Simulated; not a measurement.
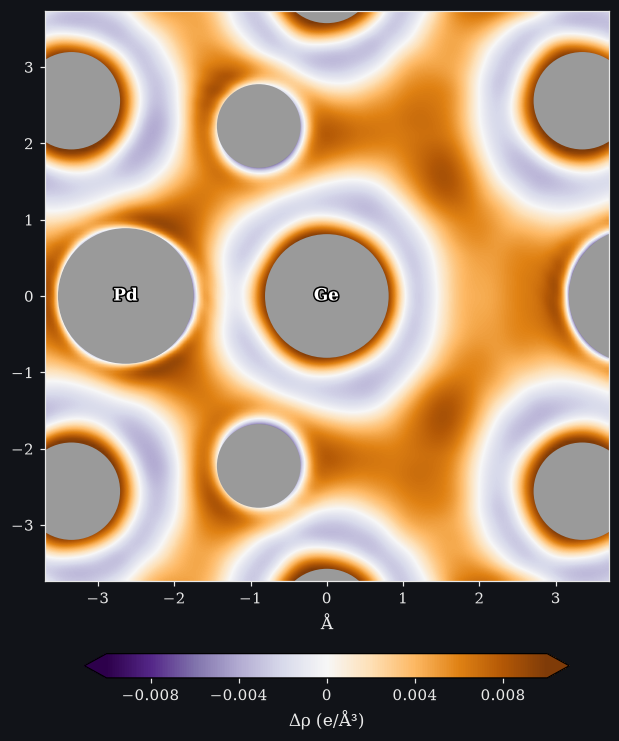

GePd2: difference of two self-consistent densities at the same geometry, ρ(LDA) − ρ(r2SCAN), on the (101) plane of the conventional cell. Grey discs cover the cores, where the PAW densities can't be compared. Cores are masked to 0.8 Å (Ge) and 0.9 Å (Pd).

Space group P-62m. The cell comes from a database of computed structures, not from a measurement.

Both runs: unnamed code, scalar-relativistic, plane waves and PAW, cutoffs of 420 and 500 eV, same k-points and PAW files (made with PBE).

How does the change of level move the electrons?

Against r2SCAN, and outside the masked cores, the largest gain, 0.010 e/Å³, lies 1.0 Å from a palladium nucleus, and the largest loss lies at the edge of the masked core of Pd. Bader charges are Ge +0.43 and Pd −0.28 to −0.16 e with r2SCAN and Ge +0.48 and Pd −0.29 to −0.19 e with LDA. Among metals such charges hang on how the charge between the atoms is shared out. At this volume the pressure is −1 GPa with r2SCAN and −9 GPa with LDA.

Of two timed runs behind this (inputs of 9 atoms), the shorter needed 86 s of wall time and the longer 3.1 min, on 2 threads of Arm Neoverse N1. Launch command: `dft run input.yaml --threads 2 --pin off --max-ram 4096MiB --backend cpu --events-out ev --progress --plain --runs-dir out`. The hosts were shared, and the program was a development build.
